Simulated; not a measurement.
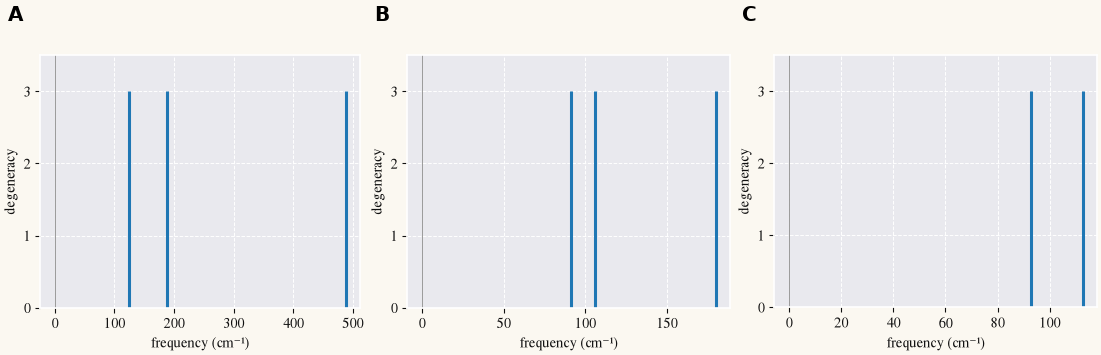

Each panel shows the zone-centre optical phonon frequencies (the three acoustic modes are left out) for one of these solids: Sb₂Au, Fm-3m (No. 225), 24.8 Å³/atom; ScF₃, Pm-3m (No. 221), 15.7 Å³/atom; SnPt₃, Pm-3m (No. 221), 15.8 Å³/atom.

Computed with an electronic-structure code: harmonic phonon frequencies at the zone centre with atoms at rest in the given cell, without the long-range term of polar modes, the three translations left out, imaginary frequencies are negative; plane waves with PAW datasets, Γ-centred k mesh. Level: LDA, no spin polarisation.

Match the panels to the solids.

Answer. A is ScF₃ (modes from 124.1 to 487.7 cm⁻¹); B is SnPt₃ (modes from 91.5 to 179.8 cm⁻¹); C is Sb₂Au (modes from 92.8 to 112.6 cm⁻¹).

For Sb₂Au, limits of the calculation: metal sensitive to the k mesh.

For SnPt₃, limits of the calculation: metal sensitive to the k mesh.

Time and hardware: 3 timed runs behind this (LDA phonon) took 58 s to 2.9 min of wall time each, on one thread of Arm Neoverse V1 or Intel Xeon Platinum 8259CL (Skylake/Cascade Lake). The hosts were shared, and the program was a development build.
